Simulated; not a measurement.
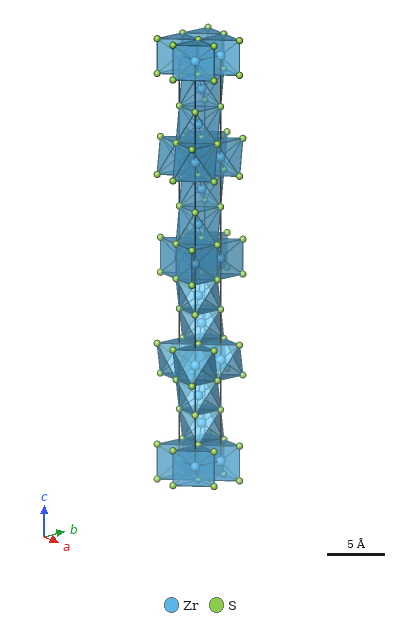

Fig. 1: The structure (polyhedral view of the cell of the calculation, seen slightly off an axis; polyhedra are completed across the faces of the cell).

# ZrS: a changed input and its effect

System: ZrS (interface cell, 24 atoms in the cell).
Method of run A: DFT PBEsol, scalar-relativistic, plane waves, PAW, no spin polarisation.

The structure derives from an entry of the Crystallography Open Database. Text and figures count atoms from 1; the logs count them from 0 in places.

## Input file, run A
```yaml
crystal:
  lattice:
    - [3.6530201926, 0.0, 0.0]
    - [-1.8265100963, 3.1636082873, 0.0]
    - [0.0, 0.0, 36.1667462038]
  atoms:
    - { symbol: Zr, position: [0.0, 0.0, 0.0] }
    - { symbol: S, position: [0.0, 0.0, 0.1263114812] }
    - { symbol: Zr, position: [0.3333333333, 0.6666666667, 0.0882448736] }
    - { symbol: S, position: [0.6666666667, 0.3333333333, 0.0429819707] }
    - { symbol: Zr, position: [0.6666666667, 0.3333333333, 0.1653903356] }
    - { symbol: S, position: [0.3333333333, 0.6666666667, 0.2082381911] }
    - { symbol: Zr, position: [0.0, 0.0, 0.25] }
    - { symbol: S, position: [0.0, 0.0, 0.3736885188] }
    - { symbol: Zr, position: [0.3333333333, 0.6666666667, 0.3346096644] }
    - { symbol: S, position: [0.6666666667, 0.3333333333, 0.2917618089] }
    - { symbol: Zr, position: [0.6666666667, 0.3333333333, 0.4117551264] }
    - { symbol: S, position: [0.3333333333, 0.6666666667, 0.4570180293] }
    - { symbol: S, position: [0.0, 0.0, 0.8736885188] }
    - { symbol: Zr, position: [0.3333333333, 0.6666666667, 0.9117551264] }
    - { symbol: S, position: [0.6666666667, 0.3333333333, 0.9570180293] }
    - { symbol: Zr, position: [0.6666666667, 0.3333333333, 0.8346096644] }
    - { symbol: S, position: [0.3333333333, 0.6666666667, 0.7917618089] }
    - { symbol: Zr, position: [0.0, 0.0, 0.75] }
    - { symbol: S, position: [0.0, 0.0, 0.6263114812] }
    - { symbol: Zr, position: [0.3333333333, 0.6666666667, 0.6653903356] }
    - { symbol: S, position: [0.6666666667, 0.3333333333, 0.7082381911] }
    - { symbol: Zr, position: [0.6666666667, 0.3333333333, 0.5882448736] }
    - { symbol: S, position: [0.3333333333, 0.6666666667, 0.5429819707] }
    - { symbol: Zr, position: [0.0, 0.0, 0.5] }
basis:
  ecutwfc: 420
kpoints:
  mp_grid: { grid: [21, 21, 2] }
hamiltonian:
  xc: pbesol
scf:
  occupations: { method: gaussian, width: 0.1 }
output:
  forces: true
  stress: true
  eigenvalues: true
  write_density: true
  write_potential: true
  elf: true
  volumetric_format: npy
```

Launched with:
```bash
dft run input.yaml --threads 2 --pin off --max-ram 5120MiB --backend cpu --events-out ev --progress --plain --runs-dir out
```

Hardware: 2 threads of Intel Xeon (Sapphire Rapids), 64 GiB of memory available, shared host.

## Output, shortened to warnings, some set-up lines, iterations and results (run A)
```
Basis set: ecut = 420 eV, 8065 PW (Γ), exchange–correlation on 50×50×486 points (8 copies of the dense FFT grid, shifted against one another)
Symmetry: 24 space group operations
k-points: 96 of 882
Initial density: superposition of atomic densities (neutral atoms: chi_scale 0, normalization atom), corrected by the library's trained network
[...]
SCF iter   1: F=—  HF=-60199.439197 eV  |F-HF|=—  |Δ(HF+E_count)|=         —  Δρ=7.00e-3  dr2=4.83e0  ethr=1.77e-3  ⟨swp⟩=6.1  Hψ=50364  notcnv=0
SCF iter   2: F=—  HF=-60199.348613 eV  |F-HF|=—  |Δ(HF+E_count)|=   9.06e-2  Δρ=3.99e-3  dr2=1.96e0  ethr=1.77e-3  ⟨swp⟩=1.0  Hψ=14592  notcnv=0
SCF iter   3: F=—  HF=-60199.293639 eV  |F-HF|=—  |Δ(HF+E_count)|=   5.50e-2  Δρ=8.25e-4  dr2=3.04e-2  ethr=9.09e-4  ⟨swp⟩=1.8  Hψ=11755  notcnv=0
SCF iter   4: F=—  HF=-60199.290797 eV  |F-HF|=—  |Δ(HF+E_count)|=   2.84e-3  Δρ=2.93e-4  dr2=2.74e-3  ethr=1.41e-5  ⟨swp⟩=2.0  Hψ=12296  notcnv=0
SCF iter   5: F=—  HF=-60199.290569 eV  |F-HF|=—  |Δ(HF+E_count)|=   2.28e-4  Δρ=9.76e-5  dr2=8.81e-5  ethr=1.27e-6  ⟨swp⟩=2.0  Hψ=14327  notcnv=0
SCF iter   6: F=—  HF=-60199.291208 eV  |F-HF|=—  |Δ(HF+E_count)|=   6.40e-4  Δρ=2.35e-5  dr2=4.87e-6  ethr=4.08e-8  ⟨swp⟩=2.0  Hψ=17814  notcnv=0  defer=154
SCF iter   7: F=—  HF=-60199.291208 eV  |F-HF|=—  |Δ(HF+E_count)|=   6.19e-7  Δρ=5.58e-6  dr2=3.57e-7  ethr=2.25e-9  ⟨swp⟩=2.0  Hψ=17827  notcnv=0  defer=154
SCF iter   8: F=-60199.291208 eV  HF=-60199.291208 eV  |F-HF|=1.48e-8  |Δ(HF+E_count)|=   2.99e-8  Δρ=1.39e-6  dr2=2.03e-8  ethr=4.63e-11  ⟨swp⟩=15.6  Hψ=87477  notcnv=0
SCF 1 converged in 8 iterations: F = -60199.291208 eV  dr2 = 2.03e-8
SCF converged after 8 iterations
Free energy (F): -60199.291208 eV
Harris-Foulkes:  -60199.291208 eV  (|F-HF|=1.48e-8)
Internal energy: -60199.221470 eV  (E = F + TS)
E sigma→0 (E₀):  -60199.256339 eV
Entropy (-TS):   -0.069738 eV (-2.906 meV/atom)
Fermi energy:    15.083231 eV
--- Per-component energies (eV) ---
  E_band       = -759.087980
  E_kinetic    = 5353.001919
  E_local      = -8280.057495  (includes V_loc(G=0)·N_el)
  E_nonlocal   = 1314.245369
  E_hartree    = 2636.538500
  E_xc         = -3114.039074
  E_vxc        = -3380.229733  (∫ρ·V_xc dr)
  E_paw        = -41813.132298  (= ΣΔE_a)
  E_vpaw       = -1039.123099  (= ΣTr[D̂ρ^β])
  E_aug_tail   = 0.000308  (compensation charges beyond the density's cutoff)
  E_ewald      = -16298.510735
  E_core_change = 2.732037  (= ΣΔE_core)
  E_smearing   = -0.069738  (= −TS)
  E_closure    = -0.000000  (closes the sum)
  Σ components = -60199.291208   (vs F -60199.291208, Δ=0.00e0)
--- Forces (eV/Å), atoms counted from 1 ---
  atom   1  Zr    -0.00000000     0.00000000     0.00000000
  atom   2  S      0.00000000    -0.00000000     0.00898119
  atom   3  Zr    -0.00000000     0.00000000     0.00015453
  atom   4  S      0.00000000     0.00000000     0.00254158
  atom   5  Zr     0.00000000    -0.00000000    -0.00524513
  atom   6  S      0.00000000     0.00000000     0.01700982
  atom   7  Zr     0.00000000    -0.00000000    -0.00000000
  atom   8  S     -0.00000000     0.00000000    -0.00898119
  atom   9  Zr    -0.00000000     0.00000000     0.00524513
  atom  10  S     -0.00000000    -0.00000000    -0.01700982
  atom  11  Zr    -0.00000000    -0.00000000    -0.00015453
  atom  12  S     -0.00000000    -0.00000000    -0.00254158
  atom  13  S      0.00000000    -0.00000000    -0.00898119
  atom  14  Zr     0.00000000     0.00000000    -0.00015453
  atom  15  S      0.00000000     0.00000000    -0.00254158
  atom  16  Zr    -0.00000000    -0.00000000     0.00524513
  atom  17  S     -0.00000000     0.00000000    -0.01700982
  atom  18  Zr    -0.00000000    -0.00000000     0.00000000
  atom  19  S     -0.00000000     0.00000000     0.00898119
  atom  20  Zr     0.00000000     0.00000000    -0.00524513
  atom  21  S      0.00000000    -0.00000000     0.01700982
  atom  22  Zr     0.00000000    -0.00000000     0.00015453
  atom  23  S      0.00000000    -0.00000000     0.00254158
  atom  24  Zr     0.00000000    -0.00000000     0.00000000
  max |Σ_I F_I| component: 1.16e-17 eV/Å
--- Stress (GPa, compression-positive) ---
       -1.510812      -0.000000       0.000000
        0.000000      -1.510812       0.000000
        0.000000       0.000000       0.302437
  P = ⅓ Tr σ = -0.9064 GPa (-9.064 kbar)
```

For run B the input was changed thus:
```diff
-  mp_grid: { grid: [21, 21, 2] }
+  mp_grid: { grid: [15, 15, 1] }
-  write_density: true
-  write_potential: true
-  elf: true
-  volumetric_format: npy
+total_charge: -1
```

Predict how the results change.

The total energies belong to different systems, so their difference says nothing on which is more stable or more accurate. The largest force goes from 0.017 to 0.058 eV/Å. A charged cell is computed with a uniform neutralising background, so its energy and pressure depend on the cell and aren't those of a real crystal. The SCF takes 9 iterations against 8. The irreducible k-points go from 96 to 27. On the same kind of shared host run B took about 0.22 times as long.

## Output, shortened to warnings, some set-up lines, iterations and results (run B)
```
Basis set: ecut = 420 eV, 8065 PW (Γ), exchange–correlation on 50×50×486 points (8 copies of the dense FFT grid, shifted against one another)
Symmetry: 24 space group operations
k-points: 27 of 225
Initial density: superposition of atomic densities (neutral atoms scaled as one to the charged cell's electrons: chi_scale 0, normalization atom), corrected by the library's trained network
[...]
SCF iter   1: F=—  HF=-60184.361160 eV  |F-HF|=—  |Δ(HF+E_count)|=         —  Δρ=9.00e-3  dr2=2.39e0  ethr=1.77e-3  ⟨swp⟩=6.1  Hψ=14341  notcnv=0
SCF iter   2: F=—  HF=-60184.231786 eV  |F-HF|=—  |Δ(HF+E_count)|=   1.29e-1  Δρ=4.65e-3  dr2=4.08e-1  ethr=1.10e-3  ⟨swp⟩=1.1  Hψ=4135  notcnv=0  defer=10
SCF iter   3: F=—  HF=-60184.188959 eV  |F-HF|=—  |Δ(HF+E_count)|=   4.28e-2  Δρ=1.32e-3  dr2=1.09e-1  ethr=1.88e-4  ⟨swp⟩=2.1  Hψ=3850  notcnv=0  defer=23
SCF iter   4: F=—  HF=-60184.184819 eV  |F-HF|=—  |Δ(HF+E_count)|=   4.14e-3  Δρ=4.53e-4  dr2=7.02e-3  ethr=5.04e-5  ⟨swp⟩=1.6  Hψ=3271  notcnv=0  defer=23
SCF iter   5: F=—  HF=-60184.184445 eV  |F-HF|=—  |Δ(HF+E_count)|=   3.74e-4  Δρ=1.81e-4  dr2=1.89e-3  ethr=3.24e-6  ⟨swp⟩=2.0  Hψ=3879  notcnv=0  defer=23
SCF iter   6: F=—  HF=-60184.184382 eV  |F-HF|=—  |Δ(HF+E_count)|=   6.33e-5  Δρ=4.95e-5  dr2=2.65e-5  ethr=8.73e-7  ⟨swp⟩=2.0  Hψ=3856  notcnv=0  defer=23
SCF iter   7: F=—  HF=-60184.185032 eV  |F-HF|=—  |Δ(HF+E_count)|=   6.50e-4  Δρ=1.76e-5  dr2=1.16e-5  ethr=1.22e-8  ⟨swp⟩=2.0  Hψ=4977  notcnv=0  defer=364
SCF iter   8: F=—  HF=-60184.185031 eV  |F-HF|=—  |Δ(HF+E_count)|=   4.68e-7  Δρ=6.84e-6  dr2=1.17e-6  ethr=5.35e-9  ⟨swp⟩=2.0  Hψ=3537  notcnv=0  defer=364
SCF iter   9: F=-60184.185031 eV  HF=-60184.185031 eV  |F-HF|=4.96e-8  |Δ(HF+E_count)|=   5.19e-8  Δρ=1.71e-6  dr2=5.84e-8  ethr=4.61e-11  ⟨swp⟩=9.5  Hψ=15055  notcnv=0
SCF 1 converged in 9 iterations: F = -60184.185031 eV  dr2 = 5.84e-8
SCF converged after 9 iterations
Free energy (F): -60184.185031 eV
Harris-Foulkes:  -60184.185031 eV  (|F-HF|=4.96e-8)
Internal energy: -60184.111475 eV  (E = F + TS)
E sigma→0 (E₀):  -60184.148253 eV
Entropy (-TS):   -0.073556 eV (-3.065 meV/atom)
Fermi energy:    15.133782 eV
--- Per-component energies (eV) ---
  E_band       = -742.319399
  E_kinetic    = 5375.438798
  E_local      = -8283.461897  (includes V_loc(G=0)·N_el)
  E_nonlocal   = 1318.324897
  E_hartree    = 2641.954596
  E_xc         = -3125.419501
  E_vxc        = -3395.112095  (∫ρ·V_xc dr)
  E_paw        = -41815.169980  (= ΣΔE_a)
  E_vpaw       = -1041.414958  (= ΣTr[D̂ρ^β])
  E_aug_tail   = 0.000309  (compensation charges beyond the density's cutoff)
  E_ewald      = -16298.510735
  E_core_change = 2.732037  (= ΣΔE_core)
  E_smearing   = -0.073556  (= −TS)
  E_closure    = -0.000000  (closes the sum)
  E_deformation_potential = -21.453785  (in the stress; not in F)
  Σ components = -60184.185031   (vs F -60184.185031, Δ=0.00e0)
--- Forces (eV/Å), atoms counted from 1 ---
  atom   1  Zr     0.00000000     0.00000000     0.00000000
  atom   2  S      0.00000000    -0.00000000    -0.00489887
  atom   3  Zr    -0.00000000     0.00000000     0.05806663
  atom   4  S     -0.00000000     0.00000000    -0.02283096
  atom   5  Zr    -0.00000000    -0.00000000    -0.00405111
  atom   6  S     -0.00000000     0.00000000     0.00452718
  atom   7  Zr    -0.00000000    -0.00000000     0.00000000
  atom   8  S      0.00000000     0.00000000     0.00489887
  atom   9  Zr     0.00000000     0.00000000     0.00405111
  atom  10  S     -0.00000000    -0.00000000    -0.00452718
  atom  11  Zr    -0.00000000    -0.00000000    -0.05806663
  atom  12  S     -0.00000000    -0.00000000     0.02283096
  atom  13  S     -0.00000000    -0.00000000     0.00489887
  atom  14  Zr     0.00000000     0.00000000    -0.05806663
  atom  15  S      0.00000000     0.00000000     0.02283096
  atom  16  Zr    -0.00000000    -0.00000000     0.00405111
  atom  17  S     -0.00000000     0.00000000    -0.00452718
  atom  18  Zr    -0.00000000    -0.00000000     0.00000000
  atom  19  S     -0.00000000     0.00000000    -0.00489887
  atom  20  Zr     0.00000000     0.00000000    -0.00405111
  atom  21  S      0.00000000    -0.00000000     0.00452718
  atom  22  Zr     0.00000000    -0.00000000     0.05806663
  atom  23  S      0.00000000    -0.00000000    -0.02283096
  atom  24  Zr    -0.00000000    -0.00000000     0.00000000
  max |Σ_I F_I| component: 6.94e-18 eV/Å
--- Stress (GPa, compression-positive) ---
       -3.350932       0.000000       0.000000
       -0.000000      -3.350932       0.000000
        0.000000       0.000000      -1.483601
[...]
```

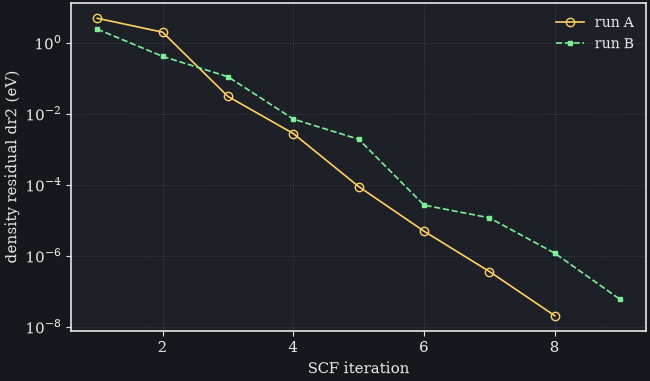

Fig. 2: Convergence of the two runs: density residual dr2 against the SCF iteration. Run A takes 8 iterations in all, and run B takes 9.

## The two runs side by side

| quantity | run A | run B |
| --- | --- | --- |
| outcome | converged | converged |
| free energy per atom (eV) | −2508.3038 | −2507.6744 |
| energy per atom, smearing taken to zero (eV) | −2508.3023 | −2507.6728 |
| gap on the mesh (eV) | 0.00 | 0.00 |
| largest force (eV/Å) | 0.017 | 0.058 |
| SCF iterations | 8 | 9 |
| irreducible k-points | 96 | 27 |
| plane waves at Γ | 8065 | 8065 |
| wall time (shared host) | 2.8 min | 38 s |

For run B: The cell holds an odd number of electrons but the run has no spin polarisation.
